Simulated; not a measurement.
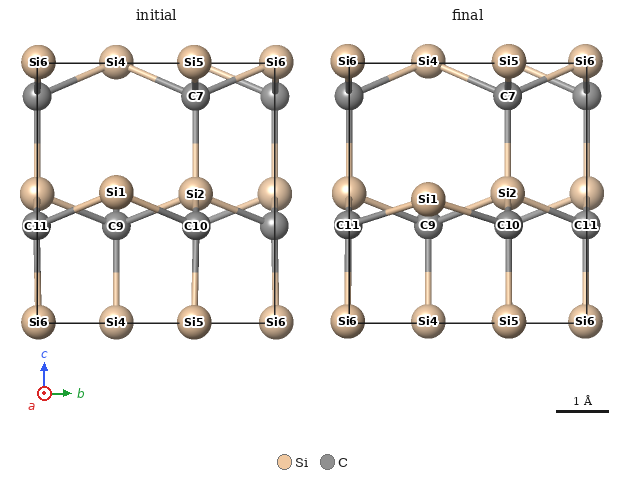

The structure of a defect cell of composition Si6C5 (cell charge +1) before (left) and after (right) a relaxation, at one scale.

Style: ball-and-stick. Shown: the cell of the calculation, reduced to other axes, along the a axis. Lengths and directions refer to the drawn axes.

Case: C vacancy (site b), charge +1, atoms relaxed at the host's cell.

These are results of an electronic-structure code, DFT PBE, scalar-relativistic, plane waves, PAW, not measurements. Settings: plane-wave cutoff 420 eV; k-point mesh 2 × 2 × 2; occupations gaussian; smearing width 0.01 eV; collinear spin; atoms relaxed in a fixed cell; force threshold 0.025 eV/Å; at most 45 steps.

### Summarise the run.

A Si atom moves most: 0.14 Å along −c. By element the largest moves are Si 0.14 Å, C 0.02 Å. The cell doesn't change. Among the contacts that change: C–Si 1.914 → 1.873 Å, C–Si 1.921 → 1.895 Å. Bond angles that change, for instance: C–Si–C 109.0° → 113.2°, Si–C–Si 108.5° → 105.8°, C–Si–C 107.2° → 109.4°. The energy falls by 0.136 eV per cell of the calculation in 5 geometry steps. Largest force component: 0.92 eV/Å at the start, 0.0068 eV/Å at the end.

Limits of the set-up: the k-point mesh may be coarse for a cell with partly filled bands; the periodic images lie only 5.1 Å apart, so the values are limited by the cell's size; the cell is charged, on a uniform background, and energies carry no finite-size correction.

Timing: the PBE relaxation behind this (11 atoms in its input) needed 11 s (wall time) on 4 threads of Arm Neoverse N1, with a peak memory of 0.41 GiB. Command: `dft run input.yaml --threads 4 --pin off --max-ram 8192MiB --backend cpu --events-out ev --progress --plain --runs-dir out`. The machine was shared, so the time is rough. The program was a development build.
